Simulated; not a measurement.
## Run report: Se, band-structure calculation

- system: Se (P3₂21, 3 atoms in the cell)
- method: DFT, LDA, all-electron LAPW, scalar-relativistic, no spin polarisation

The structure derives from an entry of the Crystallography Open Database. It belongs to a series of runs on one base structure; here: zz strain of -2 %. Figures and captions count atoms from 1; the log counts them from 0 in places.

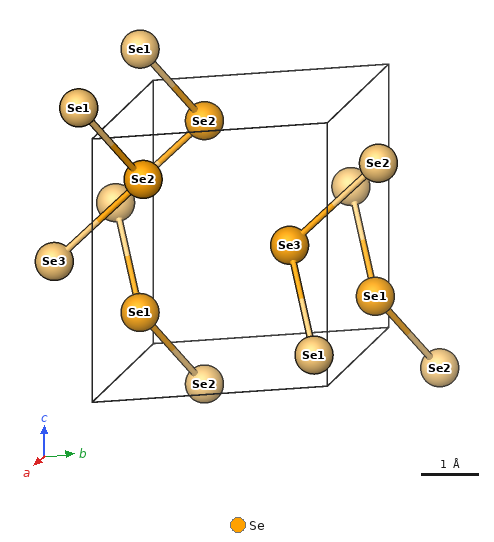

The input geometry (ball-and-stick view of the cell of the calculation, seen slightly off an axis; neighbours outside the cell are drawn fainter; atoms are numbered from 1 in the order of the input). Near neighbours in the crystal (not all of them lie inside the picture): Se has 2 Se at 2.30 Å.

The input:
```yaml
crystal:
  lattice:
    - [4.3551696776, 0.0, 0.0]
    - [-2.1775848388, 3.7716875786, 0.0]
    - [0.0, 0.0, 4.850461]
  atoms:
    - { symbol: Se, position: [0.217, 0.0, 0.1666666667] }
    - { symbol: Se, position: [0.0, 0.217, 0.8333333333] }
    - { symbol: Se, position: [0.783, 0.783, 0.5] }
kpoints:
  mp_grid: { grid: [8, 8, 6] }
  band_path:
    path:
      - [0.0, 0.0, 0.0]
      - [0.5, 0.0, 0.0]
      - [0.3333333333, 0.3333333333, 0.0]
      - [0.0, 0.0, 0.0]
      - [0.0, 0.0, 0.5]
      - [0.5, 0.0, 0.5]
      - [0.3333333333, 0.3333333333, 0.5]
      - [0.0, 0.0, 0.5]
      - [0.5, 0.0, 0.5]
    npoints: 5
scf:
  occupations: { method: fermi_dirac, width: 0.03 }
hamiltonian:
  xc: lda
  pseudopotentials: { kind: all_electron, lapw: { basis_error: 0.0005 } }
output:
  forces: true
  stress: true
  eigenvalues: true
```

Run on 1 thread of Intel Xeon (Sapphire Rapids), 64 GiB of memory available, shared host.

Launched with:
```bash
dft run input.yaml --threads 1 --pin off --max-ram 6144MiB --backend cpu --events-out ev --progress --plain --runs-dir out
```

The program's output:
```
LAPW: plane waves up to 10.041 Å⁻¹, error target 5.0e-4 eV per atom; small_component_spin mean_spin; Se in spheres of 1.150 Å, 24 of its electrons in bands, Dirac shells [] (how accurate: hamiltonian.pseudopotentials.lapw.basis_error, Limitations)
Engine: dft, x86_64-unknown-linux-gnu
Pseudopotentials: kind: all_electron
Pseudopotential: Se, LAPW, valence charge 24, lapw/all_electron/scalar/gaussian/Se, Koelling and Harmon's equation, gaussian nucleus
Functional definition: SPW92
  exchange = slater_x
  correlation = pw_c
Crystal: 3 atoms, lattice volume = 79.675 Å³
Basis set: ecut = 384.12536497133044 eV, 1329 PW (Γ), exchange–correlation at level 2
Bands: 44, of which v1, the nominal top of the filled ones, is band 36 counted from 1 (35 counted from 0)
Symmetry: 6 space group operations
Space group: P3221 (ITA 154), of the structure as read, at distance tolerance 4.3e-5 Å
k-points: 50 of 384 (time reversal used)
Non-local potential: Se, projectors of the file, none
Initial density: superposition of atomic densities (chi_scale 0.1, normalization cell)
Initial wavefunctions: plane waves of lowest kinetic energy (no species holds an atomic orbital)
Functional: x = slater, c = lda
iter 1 solved again at ethr=3.53e-4 eV; its pass at ethr=1.00e-1 eV (dr2=2.54e-1 eV) is discarded
SCF iter   1: F=—  HF=-198119.755669 eV  |F-HF|=—  |Δ(HF+E_count)|=         —  Δρ=2.16e-2  dr2=2.53e-1  ethr=3.53e-4  ⟨swp⟩=2.6  Hψ=13720  notcnv=0
preconditioner: auto → Resta (q_TF=auto, 2.683 Å⁻¹)  ε∞=3.0  [insulator: Δε(μ)=1.318 eV  Ē_g=12.501 eV  σ=0.030 eV  W_gap=1.00  n_scr=22 (ndim 8)  ℏωp=17.6 eV  f_vac=0.181  D(μ)=0.00/eV (n_scr^D=0)  ε∞_Penn≈3.0]
SCF iter   2: F=—  HF=-198119.668595 eV  |F-HF|=—  |Δ(HF+E_count)|=   8.71e-2  Δρ=1.18e-2  dr2=8.18e-2  ethr=3.52e-4  ⟨swp⟩=2.0  Hψ=6350  notcnv=0
iter 3 solved again at ethr=2.88e-6 eV; its pass at ethr=1.14e-4 eV (dr2=2.07e-3 eV) is discarded
SCF iter   3: F=—  HF=-198119.642637 eV  |F-HF|=—  |Δ(HF+E_count)|=   2.60e-2  Δρ=1.66e-3  dr2=2.06e-3  ethr=2.88e-6  ⟨swp⟩=2.0  Hψ=10800  notcnv=0
SCF iter   4: F=—  HF=-198119.644279 eV  |F-HF|=—  |Δ(HF+E_count)|=         —  Δρ=4.73e-4  dr2=2.37e-4  ethr=2.86e-6  ⟨swp⟩=2.0  Hψ=5950  notcnv=0
the basis was enlarged: its passes take 408.5 KiB over the memory plan, 1 of 1 planned eigensolver slots
SCF iter   5: F=—  HF=-198119.644012 eV  |F-HF|=—  |Δ(HF+E_count)|=   2.67e-4  Δρ=1.66e-4  dr2=2.73e-5  ethr=3.29e-7  ⟨swp⟩=2.0  Hψ=5950  notcnv=0
SCF iter   6: F=—  HF=-198119.644010 eV  |F-HF|=—  |Δ(HF+E_count)|=   1.66e-6  Δρ=5.30e-5  dr2=3.06e-6  ethr=3.80e-8  ⟨swp⟩=2.0  Hψ=5950  notcnv=0
SCF iter   7: F=—  HF=-198119.644008 eV  |F-HF|=—  |Δ(HF+E_count)|=   1.61e-6  Δρ=2.85e-5  dr2=7.48e-7  ethr=4.25e-9  ⟨swp⟩=2.0  Hψ=5950  notcnv=0
SCF iter   8: F=-198119.644009 eV  HF=-198119.644009 eV  |F-HF|=9.31e-9  |Δ(HF+E_count)|=   4.02e-7  Δρ=5.59e-6  dr2=3.23e-8  ethr=1.04e-9  ⟨swp⟩=2.8  Hψ=6043  notcnv=0
SCF 1 converged in 8 iterations: F = -198119.644009 eV  dr2 = 3.23e-8
NSCF: frozen V_eff on 41 k-points
SCF converged after 8 iterations
Free energy (F): -198119.644009 eV
Harris-Foulkes:  -198119.644009 eV  (|F-HF|=9.31e-9)
Internal energy: -198119.644009 eV  (E = F + TS)
E sigma→0 (E₀):  -198119.644009 eV
Fermi energy:    8.156485 eV
--- Per-component energies (eV) ---
  E_band       = -4923.710730
  E_kinetic    = 202748.316039
  E_xc         = -6924.867184
  E_electrostatic = -393943.092865  (all electrons and nuclei)
  E_smearing   = -0.000000  (= −TS)
  E_closure    = 0.000000  (closes the sum)
  E_atoms      = -198107.404742  (free atoms, spherical and without spin; not in F)
  Σ components = -198119.644009   (vs F -198119.644009, Δ=0.00e0)
  Basis errors (estimates in eV, not in F): energy 2.5e-4 per atom: plane waves 2.3e-4 (1.3e-4 summed), levels above the bands 6.7e-121, relativity 6.1e-9, radial functions 1.8e-5, core shells 1.9e-9; eigenvalues (radial functions only) 2.7e-7; not estimated: angular momenta, meshes, grids; target (lapw.basis_error) 5.0e-4; muffin-tin radii Se 1.150 Å
--- Forces (eV/Å), atoms counted from 1 ---
  atom   1  Se     1.22244567    -0.00000000     0.00000000
  atom   2  Se    -0.61122284     1.05866901     0.00000000
  atom   3  Se    -0.61122284    -1.05866901    -0.00000000
  max |Σ_I F_I| component: 9.25e-18 eV/Å
--- Stress (GPa, compression-positive) ---
        1.991857       0.000000      -0.000000
        0.000000       1.991857      -0.000000
       -0.000000      -0.000000       5.808400
  P = ⅓ Tr σ = 3.2640 GPa (32.640 kbar)
--- Band table (eV; the first three rows and the last of 50) ---
  k-point 0: bands = ["-199.9396", "-199.9390", "-199.9390", "-140.0859", "-140.0859", "-140.0815", "-140.0221", "-140.0195", "-140.0195", "-139.8226", "-139.8226", "-139.8225", "-40.9084", "-40.9084", "-40.8566", "-40.8455", "-40.8455", "-40.7835", "-40.6970", "-40.6906", "-40.6906", "-40.6441", "-40.6441", "-40.6396", "-40.6294", "-40.5936", "-40.5936", "-8.8660", "-4.3850", "-4.3850", "3.4332", "3.4332", "3.5491", "5.2372", "5.2372", "7.1219", "9.6209", "9.6209", "9.8725", "13.3303", "13.7618", "13.7618", "15.8715", "16.0938"]
  k-point 1: bands = ["-199.9396", "-199.9392", "-199.9389", "-140.0866", "-140.0850", "-140.0817", "-140.0220", "-140.0200", "-140.0191", "-139.8226", "-139.8226", "-139.8225", "-40.9210", "-40.8934", "-40.8576", "-40.8507", "-40.8382", "-40.7882", "-40.6968", "-40.6931", "-40.6879", "-40.6458", "-40.6425", "-40.6398", "-40.6268", "-40.5984", "-40.5903", "-8.7239", "-5.5926", "-3.1986", "3.0143", "3.6241", "3.6597", "5.3206", "5.5157", "6.8693", "9.3405", "9.3523", "9.5955", "14.0457", "14.0855", "14.3710", "14.8672", "15.5829"]
  k-point 2: bands = ["-199.9396", "-199.9393", "-199.9389", "-140.0871", "-140.0840", "-140.0822", "-140.0217", "-140.0206", "-140.0188", "-139.8226", "-139.8226", "-139.8225", "-40.9293", "-40.8787", "-40.8608", "-40.8539", "-40.8282", "-40.8002", "-40.6965", "-40.6950", "-40.6858", "-40.6471", "-40.6413", "-40.6401", "-40.6204", "-40.6049", "-40.5884", "-8.3023", "-6.6967", "-2.2347", "2.4884", "3.7961", "3.8248", "5.5524", "6.0527", "6.3196", "8.8724", "9.0054", "9.1241", "13.8787", "14.4474", "15.3370", "15.5330", "15.5847"]
  k-point 49: bands = ["-199.9394", "-199.9394", "-199.9388", "-140.0873", "-140.0830", "-140.0830", "-140.0212", "-140.0212", "-140.0187", "-139.8226", "-139.8225", "-139.8225", "-40.9321", "-40.8672", "-40.8672", "-40.8549", "-40.8149", "-40.8149", "-40.6961", "-40.6960", "-40.6849", "-40.6480", "-40.6404", "-40.6403", "-40.6136", "-40.6134", "-40.5864", "-7.2640", "-7.2186", "-2.9777", "1.3664", "2.3837", "2.4425", "6.3910", "6.8904", "7.4674", "8.7611", "10.3901", "10.5879", "13.7455", "15.1185", "15.9718", "16.2340", "17.7790"]
```

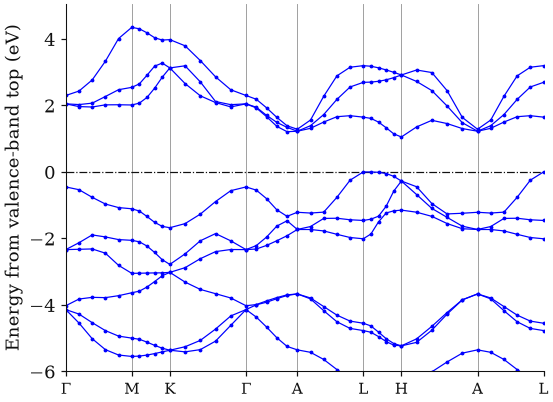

Band structure along Γ–M–K–Γ–A–L–H–A–L, with energies from the valence-band top. There is a gap of 1.05 eV on this path, indirect, from L to H.

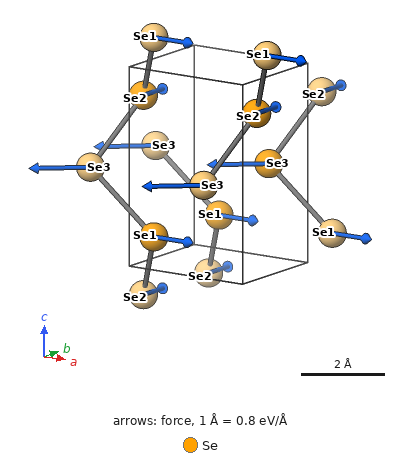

Forces on the atoms as blue arrows (ball-and-stick view of the cell of the calculation, seen slightly off an axis; neighbours outside the cell are drawn fainter; atoms are numbered from 1 in the order of the input). The largest act on all 3 Se atoms (1.22 eV/Å). The geometry is not a stationary point of this energy.

Results in brief:

| quantity | value |
| --- | --- |
| outcome | converged |
| space group (tolerance 0.01 Å) | P3₂21 (154) |
| electrons in bands | 72 |
| free energy | −198119.6440 eV |
| Fermi energy | 8.156 eV |
| gap on the k-point mesh | 1.19 eV |
| pressure | 3.26 GPa |
| largest force (length of the vector) | 1.222 eV/Å |
| wall time | 89 s |
| peak memory | 0.54 GiB |
